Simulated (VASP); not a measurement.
Geometry relaxation, with input and output: MoTe$_{2}$ (part 3 of 3)

MoTe$_{2}$ (P2₁/m, 6 atoms in the cell); Kohn-Sham DFT of a periodic cell, PBE, VASP PAW PBE potentials, recommended, release 54, no spin polarisation (VASP 6.6.1); cutoff 600 eV, 3×6×1 k-mesh, fermi-dirac of 0.05 eV. The structure derives from a Materials Project entry.

Geometry of the input (Å; fractional positions):
```
6.3616  0.0000  0.0000
0.0000  3.4804  0.0000
-0.0857  0.0000  36.1759
Te 0.4293  0.7500  0.5407
Te 0.5707  0.2500  0.4593
Te 0.9208  0.2500  0.5565
Te 0.0792  0.7500  0.4435
Mo 0.1813  0.2500  0.4975
Mo 0.8187  0.7500  0.5025
```

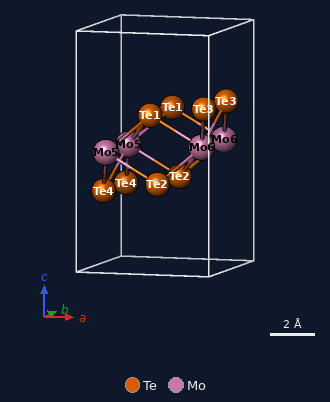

Figure 1. The geometry at step 6 of the log (ball-and-stick view of the 1 × 2 repeat of the cell, with the vacuum cut short, seen slightly off an axis; atoms are numbered from 1 in the order of the input).

Parts of OUTCAR, continued
```
 -----------------------------------------------------------------------------------
      2.71150      2.59712     19.68616         0.004437      0.000000      0.007745
      3.60299      0.86571     16.71740        -0.004437      0.000000     -0.007745
      5.83013      0.86571     20.27091        -0.011912      0.000000      0.015315
      0.48437      2.59712     16.13265         0.011912      0.000000     -0.015315
      1.12595      0.86571     18.10903         0.011644      0.000000      0.002407
      5.18854      2.59712     18.29454        -0.011644      0.000000     -0.002407
 -----------------------------------------------------------------------------------
    total drift:                                0.000000     -0.000000     -0.000000

  FREE ENERGIE OF THE ION-ELECTRON SYSTEM (eV)
  ---------------------------------------------------
  free  energy   TOTEN  =       -35.9819840286 eV

  energy  without entropy=      -35.9731918139  energy(sigma->0) =      -35.97758792

--------------------------------------- Ionic step       12  -------------------------------------------

 number of electron      51.9999997 magnetization

 Free energy of the ion-electron system (eV)
  ---------------------------------------------------
  ext. energy  EPLUGINS =         0.00000000
  ---------------------------------------------------
  free energy    TOTEN  =       -35.98202626 eV

  energy without entropy =      -35.97321636  energy(sigma->0) =      -35.97762131

 E-fermi :  -2.1961     XC(G=0):  -2.3138     alpha+bet : -2.5650

 val. band max:       -2.5030602336   @ k =   0.0000   0.0000   0.0000
 cond. band min:      -2.1946614433   @ k =   0.0000   0.1667   0.0000
 fundamental gap:      0.3083987903
 Fermi energy:        -2.1960904071

 k-point     1 :       0.0000    0.0000    0.0000
  band No.  band energies     occupation
      1     -63.2155      2.00000
      2     -63.1566      2.00000
      3     -37.4572      2.00000
      4     -37.3992      2.00000
      5     -37.3500      2.00000
      6     -37.2348      2.00000
      7     -37.2080      2.00000
      8     -37.0401      2.00000
      9     -14.9642      2.00000
     10     -14.0358      2.00000
     11     -13.2193      2.00000
     12     -12.9978      2.00000
     13      -7.7542      2.00000
     14      -7.1054      2.00000
     15      -6.8055      2.00000
     16      -6.0777      2.00000
     17      -4.9137      2.00000
     18      -4.5392      2.00000
     19      -4.4418      2.00000
     20      -4.1487      2.00000
     21      -3.8140      2.00000
     22      -3.4922      2.00000
     23      -3.1624      2.00000
     24      -2.7281      1.99995
     25      -2.5031      1.99570
     26      -1.9233      0.00851
     27      -1.5399      0.00000
     28      -1.0537      0.00000
     29      -0.5218      0.00000
     30      -0.1196      0.00000
     31       0.1133      0.00000

 k-point     2 :       0.3333    0.0000    0.0000
  band No.  band energies     occupation
      1     -63.2153      2.00000
      2     -63.1568      2.00000
      3     -37.4519      2.00000
      4     -37.3986      2.00000
      5     -37.3501      2.00000
      6     -37.2353      2.00000
      7     -37.2087      2.00000
      8     -37.0450      2.00000
      9     -14.6409      2.00000
     10     -13.9586      2.00000
     11     -13.7159      2.00000
     12     -13.1732      2.00000
     13      -7.3370      2.00000
     14      -6.7927      2.00000
     15      -6.2328      2.00000
     16      -5.9776      2.00000
     17      -5.2097      2.00000
     18      -4.4352      2.00000
     19      -4.3398      2.00000
     20      -4.2344      2.00000
     21      -4.1396      2.00000
     22      -3.4446      2.00000
     23      -3.3303      2.00000
     24      -2.8959      2.00000
     25      -2.8186      1.99999
     26      -2.5298      1.99748
     27      -1.9564      0.01642
     28      -1.0199      0.00000
     29      -0.7543      0.00000
     30      -0.3315      0.00000
     31       0.5012      0.00000

 k-point     3 :       0.0000    0.1667    0.0000
  band No.  band energies     occupation
      1     -63.2101      2.00000
      2     -63.1591      2.00000
      3     -37.4604      2.00000
      4     -37.4328      2.00000
      5     -37.3390      2.00000
      6     -37.2632      2.00000
      7     -37.1887      2.00000
      8     -37.0439      2.00000
      9     -14.6564      2.00000
     10     -13.8373      2.00000
     11     -13.0759      2.00000
     12     -12.8038      2.00000
     13      -7.4490      2.00000
     14      -6.8069      2.00000
     15      -6.6601      2.00000
     16      -5.9659      2.00000
     17      -5.1350      2.00000
     18      -5.0927      2.00000
     19      -4.6727      2.00000
     20      -4.6330      2.00000
     21      -3.8758      2.00000
     22      -3.6462      2.00000
     23      -3.4169      2.00000
     24      -3.0998      2.00000
     25      -2.6793      1.99987
     26      -2.5225      1.99708
     27      -2.1947      0.98571
     28      -0.9628      0.00000
     29      -0.2663      0.00000
     30      -0.2286      0.00000
     31      -0.1816      0.00000

 k-point     4 :       0.3333    0.1667    0.0000
  band No.  band energies     occupation
      1     -63.2099      2.00000
      2     -63.1592      2.00000
      3     -37.4573      2.00000
      4     -37.4334      2.00000
      5     -37.3389      2.00000
      6     -37.2634      2.00000
      7     -37.1880      2.00000
      8     -37.0473      2.00000
      9     -14.3513      2.00000
     10     -13.7446      2.00000
     11     -13.5270      2.00000
     12     -12.9902      2.00000
     13      -6.9897      2.00000
     14      -6.5698      2.00000
     15      -6.1254      2.00000
     16      -5.8822      2.00000
     17      -5.5935      2.00000
     18      -5.0728      2.00000
     19      -4.7776      2.00000
     20      -4.4835      2.00000
     21      -4.1215      2.00000
     22      -3.7382      2.00000
     23      -3.4453      2.00000
     24      -3.2966      2.00000
     25      -3.0382      2.00000
     26      -2.6687      1.99984
     27      -1.8068      0.00083
     28      -1.4019      0.00000
     29      -0.6361      0.00000
     30      -0.4837      0.00000
     31       0.0109      0.00000

 k-point     5 :       0.0000    0.3333    0.0000
  band No.  band energies     occupation
      1     -63.1963      2.00000
      2     -63.1669      2.00000
      3     -37.4892      2.00000
      4     -37.4849      2.00000
      5     -37.3185      2.00000
      6     -37.2890      2.00000
      7     -37.1567      2.00000
      8     -37.0665      2.00000
      9     -13.8238      2.00000
     10     -13.3387      2.00000
     11     -12.7918      2.00000
     12     -12.4643      2.00000
     13      -6.8927      2.00000
     14      -6.8624      2.00000
     15      -6.6833      2.00000
     16      -5.8932      2.00000
     17      -5.7725      2.00000
     18      -5.4656      2.00000
     19      -5.2866      2.00000
     20      -5.2502      2.00000
     21      -4.7844      2.00000
     22      -4.1285      2.00000
     23      -3.9397      2.00000
     24      -3.8042      2.00000
     25      -3.2945      2.00000
     26      -2.7953      1.99999
     27      -1.6438      0.00003
     28      -1.1621      0.00000
     29      -0.7764      0.00000
     30      -0.3474      0.00000
     31      -0.1507      0.00000

 k-point     6 :       0.3333    0.3333    0.0000
  band No.  band energies     occupation
      1     -63.1962      2.00000
      2     -63.1669      2.00000
      3     -37.4914      2.00000
      4     -37.4856      2.00000
      5     -37.3182      2.00000
      6     -37.2881      2.00000
      7     -37.1544      2.00000
      8     -37.0669      2.00000
      9     -13.5964      2.00000
     10     -13.2443      2.00000
     11     -13.0832      2.00000
     12     -12.5931      2.00000
     13      -7.2268      2.00000
     14      -6.7384      2.00000
     15      -6.5077      2.00000
     16      -6.1120      2.00000
     17      -5.9381      2.00000
     18      -5.4414      2.00000
     19      -5.2321      2.00000
     20      -4.9928      2.00000
     21      -4.4287      2.00000
     22      -3.9394      2.00000
     23      -3.8496      2.00000
     24      -3.5012      2.00000
     25      -3.3996      2.00000
     26      -3.1023      2.00000
     27      -1.5123      0.00000
     28      -1.1107      0.00000
     29      -0.7106      0.00000
     30      -0.4424      0.00000
     31      -0.0032      0.00000

 k-point     7 :       0.0000    0.5000    0.0000
  band No.  band energies     occupation
      1     -63.1801      2.00000
      2     -63.1801      2.00000
      3     -37.5101      2.00000
      4     -37.5101      2.00000
      5     -37.3007      2.00000
      6     -37.3007      2.00000
      7     -37.1107      2.00000
      8     -37.1107      2.00000
      9     -12.9792      2.00000
     10     -12.9792      2.00000
     11     -12.6635      2.00000
     12     -12.6635      2.00000
     13      -7.0747      2.00000
     14      -7.0747      2.00000
     15      -6.7915      2.00000
     16      -6.7915      2.00000
     17      -5.8979      2.00000
     18      -5.8979      2.00000
     19      -4.8065      2.00000
     20      -4.8065      2.00000
     21      -4.7235      2.00000
     22      -4.7235      2.00000
     23      -3.7876      2.00000
     24      -3.7876      2.00000
     25      -3.5911      2.00000
     26      -3.5911      2.00000
     27      -1.0080      0.00000
     28      -1.0080      0.00000
     29      -0.7230      0.00000
     30      -0.7230      0.00000
     31      -0.2151      0.00000

 k-point     8 :       0.3333    0.5000    0.0000
  band No.  band energies     occupation
      1     -63.1801      2.00000
      2     -63.1801      2.00000
      3     -37.5124      2.00000
      4     -37.5124      2.00000
      5     -37.3001      2.00000
      6     -37.3001      2.00000
      7     -37.1087      2.00000
      8     -37.1087      2.00000
      9     -12.9956      2.00000
     10     -12.9956      2.00000
     11     -12.6076      2.00000
     12     -12.6076      2.00000
     13      -7.7171      2.00000
     14      -7.7171      2.00000
     15      -6.8213      2.00000
     16      -6.8213      2.00000
     17      -5.4882      2.00000
     18      -5.4882      2.00000
     19      -4.8058      2.00000
     20      -4.8058      2.00000
     21      -4.3086      2.00000
     22      -4.3086      2.00000
     23      -3.9112      2.00000
     24      -3.9112      2.00000
     25      -3.2012      2.00000
     26      -3.2012      2.00000
     27      -1.0432      0.00000
     28      -1.0432      0.00000
     29      -0.3999      0.00000
     30      -0.3999      0.00000
     31      -0.0452      0.00000

------------------------ aborting loop because EDIFF is reached ----------------------------------------

  FORCE on cell =-STRESS in cart. coord.  units (eV):
  Direction    XX          YY          ZZ          XY          YZ          ZX
  --------------------------------------------------------------------------------------
  -------------------------------------------------------------------------------------
  Total       -0.0441090      0.0427203      0.0006307      0.0000000      0.0000000      0.0014820
  in kB       -0.0880496      0.0852774      0.0012590      0.0000000      0.0000000      0.0029584
  external PRESSURE =      -0.0005044 kB  Pullay stress =       0.0000000 kB

 VOLUME and BASIS-vectors are now :
 -----------------------------------------------------------------------------
  energy-cutoff  :      600.00
  volume of cell :      802.62
      direct lattice vectors                 reciprocal lattice vectors
     6.368969397  0.000000000  0.004022389     0.157011103  0.000000000  0.000270918
     0.000000000  3.462690962  0.000000000     0.000000000  0.288792737  0.000000000
    -0.062796363  0.000000000 36.393803305    -0.000017353  0.000000000  0.027477175

 POSITION                                       TOTAL-FORCE (eV/Angst)
 -----------------------------------------------------------------------------------
      2.70783      2.59702     19.68341         0.002608      0.000000      0.007664
      3.59835      0.86567     16.71442        -0.002608      0.000000     -0.007664
      5.82497      0.86567     20.26775        -0.001016      0.000000      0.003561
      0.48120      2.59702     16.13007         0.001016      0.000000     -0.003561
      1.12166      0.86567     18.10710        -0.002269      0.000000      0.007273
      5.18451      2.59702     18.29073         0.002269      0.000000     -0.007273
 -----------------------------------------------------------------------------------
    total drift:                                0.000000      0.000000      0.000000

  FREE ENERGIE OF THE ION-ELECTRON SYSTEM (eV)
  ---------------------------------------------------
  free  energy   TOTEN  =       -35.9820262553 eV

  energy  without entropy=      -35.9732163588  energy(sigma->0) =      -35.97762131

 reached required accuracy - stopping structural energy minimisation
```

CONTCAR
```
Te2Mo
   1.00000000000000
     6.3689693970676604    0.0000000000000000    0.0040223893391870
     0.0000000000000000    3.4626909621156159    0.0000000000000000
    -0.0627963626533955    0.0000000000000000   36.3938033054634786
  Te              Mo
     4     2
Direct
     0.4304911885203951    0.7500000000000000    0.5407974331835070
     0.5695088114796047    0.2500000000000000    0.4592025668164928
     0.9200765796988508    0.2500000000000000    0.5567995701426879
     0.0799234203011494    0.7500000000000000    0.4432004298573118
     0.1810185093854035    0.2500000000000000    0.4975123591672075
     0.8189814906145967    0.7500000000000000    0.5024876408327925

  0.00000000E+00  0.00000000E+00  0.00000000E+00
  0.00000000E+00  0.00000000E+00  0.00000000E+00
  0.00000000E+00  0.00000000E+00  0.00000000E+00
  0.00000000E+00  0.00000000E+00  0.00000000E+00
  0.00000000E+00  0.00000000E+00  0.00000000E+00
  0.00000000E+00  0.00000000E+00  0.00000000E+00
```

Trajectory as extended XYZ (Å, eV, eV/Å), 12 frames, from step=0 to step=11
```
6
Lattice="6.3616 0.0000 0.0000 0.0000 3.4804 0.0000 -0.0857 0.0000 36.1759" Properties=species:S:1:pos:R:3:forces:R:3 step=0 energy=-35.97382
Te    2.6844    2.6103   19.5604    0.0634   0.0000   0.1166
Te    3.5915    0.8701   16.6155   -0.0634   0.0000  -0.1166
Te    5.8104    0.8701   20.1329   -0.0429   0.0000   0.2703
Te    0.4655    2.6103   16.0430    0.0429   0.0000  -0.2703
Mo    1.1110    0.8701   17.9963    0.0212   0.0000  -0.0015
Mo    5.1649    2.6103   18.1796   -0.0212   0.0000   0.0015
6
Lattice="6.3842 0.0000 0.0004 0.0000 3.4797 0.0000 -0.0838 0.0000 36.5860" Properties=species:S:1:pos:R:3:forces:R:3 step=1 energy=-35.97217
Te    2.6982    2.6098   19.7880    0.0228   0.0000  -0.1282
Te    3.6022    0.8699   16.7983   -0.0228   0.0000   0.1282
Te    5.8302    0.8699   20.3746    0.0066   0.0000  -0.2589
Te    0.4702    2.6098   16.2117   -0.0066   0.0000   0.2589
Mo    1.1171    0.8699   18.2002   -0.1234   0.0000  -0.0021
Mo    5.1833    2.6098   18.3861    0.1234   0.0000   0.0021
6
Lattice="6.3721 0.0000 0.0002 0.0000 3.4801 0.0000 -0.0848 0.0000 36.3673" Properties=species:S:1:pos:R:3:forces:R:3 step=2 energy=-35.97996
Te    2.6908    2.6101   19.6667    0.0443   0.0000   0.0005
Te    3.5965    0.8700   16.7008   -0.0443   0.0000  -0.0005
Te    5.8196    0.8700   20.2457   -0.0185   0.0000   0.0155
Te    0.4677    2.6101   16.1217    0.0185   0.0000  -0.0155
Mo    1.1139    0.8700   18.0914   -0.0492   0.0000  -0.0015
Mo    5.1735    2.6101   18.2760    0.0492   0.0000   0.0015
6
Lattice="6.3617 0.0000 0.0032 0.0000 3.4658 0.0000 -0.0675 0.0000 36.4268" Properties=species:S:1:pos:R:3:forces:R:3 step=3 energy=-35.98177
Te    2.6980    2.5993   19.7009    0.0266   0.0000  -0.0017
Te    3.5962    0.8664   16.7291   -0.0266   0.0000   0.0017
Te    5.8186    0.8664   20.2840   -0.0099   0.0000   0.0028
Te    0.4756    2.5993   16.1460    0.0099   0.0000  -0.0028
Mo    1.1186    0.8664   18.1215   -0.0127   0.0000   0.0163
Mo    5.1756    2.5993   18.3084    0.0127   0.0000  -0.0163
6
Lattice="6.3607 0.0000 0.0035 0.0000 3.4644 0.0000 -0.0659 0.0000 36.4324" Properties=species:S:1:pos:R:3:forces:R:3 step=4 energy=-35.98180
Te    2.6987    2.5983   19.7041    0.0250   0.0000  -0.0022
Te    3.5962    0.8661   16.7318   -0.0250   0.0000   0.0022
Te    5.8185    0.8661   20.2876   -0.0091   0.0000   0.0012
Te    0.4764    2.5983   16.1483    0.0091   0.0000  -0.0012
Mo    1.1190    0.8661   18.1244   -0.0091   0.0000   0.0181
Mo    5.1758    2.5983   18.3115    0.0091   0.0000  -0.0181
6
Lattice="6.3609 0.0000 0.0034 0.0000 3.4647 0.0000 -0.0662 0.0000 36.4311" Properties=species:S:1:pos:R:3:forces:R:3 step=5 energy=-35.98180
Te    2.6985    2.5986   19.7034    0.0254   0.0000  -0.0023
Te    3.5962    0.8662   16.7311   -0.0254   0.0000   0.0023
Te    5.8185    0.8662   20.2868   -0.0093   0.0000   0.0010
Te    0.4762    2.5986   16.1477    0.0093   0.0000  -0.0010
Mo    1.1189    0.8662   18.1237   -0.0100   0.0000   0.0178
Mo    5.1757    2.5986   18.3108    0.0100   0.0000  -0.0178
6
Lattice="6.3613 0.0000 0.0033 0.0000 3.4653 0.0000 -0.0669 0.0000 36.4289" Properties=species:S:1:pos:R:3:forces:R:3 step=6 energy=-35.98180
Te    2.6983    2.5989   19.7021    0.0261   0.0000  -0.0021
Te    3.5962    0.8663   16.7301   -0.0261   0.0000   0.0021
Te    5.8185    0.8663   20.2854   -0.0096   0.0000   0.0016
Te    0.4759    2.5989   16.1469    0.0096   0.0000  -0.0016
Mo    1.1188    0.8663   18.1226   -0.0112   0.0000   0.0171
Mo    5.1757    2.5989   18.3096    0.0112   0.0000  -0.0171
6
Lattice="6.3645 0.0000 0.0054 0.0000 3.4646 0.0000 -0.0549 0.0000 36.4229" Properties=species:S:1:pos:R:3:forces:R:3 step=7 energy=-35.98192
Te    2.7074    2.5985   19.6997    0.0139   0.0000  -0.0029
Te    3.6022    0.8662   16.7286   -0.0139   0.0000   0.0029
Te    5.8276    0.8662   20.2842   -0.0156   0.0000   0.0016
Te    0.4820    2.5985   16.1441    0.0156   0.0000  -0.0016
Mo    1.1246    0.8662   18.1208    0.0039   0.0000   0.0038
Mo    5.1849    2.5985   18.3076   -0.0039   0.0000  -0.0038
6
Lattice="6.3659 0.0000 0.0063 0.0000 3.4644 0.0000 -0.0499 0.0000 36.4204" Properties=species:S:1:pos:R:3:forces:R:3 step=8 energy=-35.98193
Te    2.7113    2.5983   19.6987    0.0089   0.0000  -0.0030
Te    3.6047    0.8661   16.7279   -0.0089   0.0000   0.0030
Te    5.8315    0.8661   20.2837   -0.0182   0.0000   0.0020
Te    0.4845    2.5983   16.1429    0.0182   0.0000  -0.0020
Mo    1.1272    0.8661   18.1200    0.0109   0.0000  -0.0020
Mo    5.1889    2.5983   18.3067   -0.0109   0.0000   0.0020
6
Lattice="6.3672 0.0000 0.0058 0.0000 3.4629 0.0000 -0.0527 0.0000 36.3988" Properties=species:S:1:pos:R:3:forces:R:3 step=9 energy=-35.98198
Te    2.7115    2.5972   19.6867    0.0047   0.0000   0.0077
Te    3.6031    0.8657   16.7179   -0.0047   0.0000  -0.0077
Te    5.8302    0.8657   20.2715   -0.0122   0.0000   0.0157
Te    0.4844    2.5972   16.1331    0.0122   0.0000  -0.0157
Mo    1.1260    0.8657   18.1095    0.0119   0.0000   0.0024
Mo    5.1886    2.5972   18.2951   -0.0119   0.0000  -0.0024
6
Lattice="6.3673 0.0000 0.0058 0.0000 3.4628 0.0000 -0.0528 0.0000 36.3978" Properties=species:S:1:pos:R:3:forces:R:3 step=10 energy=-35.98198
Te    2.7115    2.5971   19.6862    0.0044   0.0000   0.0077
Te    3.6030    0.8657   16.7174   -0.0044   0.0000  -0.0077
Te    5.8301    0.8657   20.2709   -0.0119   0.0000   0.0153
Te    0.4844    2.5971   16.1327    0.0119   0.0000  -0.0153
Mo    1.1259    0.8657   18.1090    0.0116   0.0000   0.0024
Mo    5.1885    2.5971   18.2945   -0.0116   0.0000  -0.0024
6
Lattice="6.3690 0.0000 0.0040 0.0000 3.4627 0.0000 -0.0628 0.0000 36.3938" Properties=species:S:1:pos:R:3:forces:R:3 step=11 energy=-35.98203
Te    2.7078    2.5970   19.6834    0.0026   0.0000   0.0077
Te    3.5983    0.8657   16.7144   -0.0026   0.0000  -0.0077
Te    5.8250    0.8657   20.2678   -0.0010   0.0000   0.0036
Te    0.4812    2.5970   16.1301    0.0010   0.0000  -0.0036
Mo    1.1217    0.8657   18.1071   -0.0023   0.0000   0.0073
Mo    5.1845    2.5970   18.2907    0.0023   0.0000  -0.0073
```

Key numbers

- outcome: converged
- space group (tolerance 0.01 Å): P2₁/m (11)
- electrons treated: 52
- free energy: −35.9820 eV
- Fermi energy: −2.196 eV
- gap on the k-point mesh: none (metallic)
- pressure: 0.00 GPa
- final volume: 802.62 Å³
- largest force (length of the vector) at the end: 0.008 eV/Å
- final cell: a = 6.369 Å, b = 3.463 Å, c = 36.394 Å, α = 90.00°, β = 90.06°, γ = 90.00°

Hardware used: one MPI rank of Intel Xeon Platinum 8375C (Ice Lake).
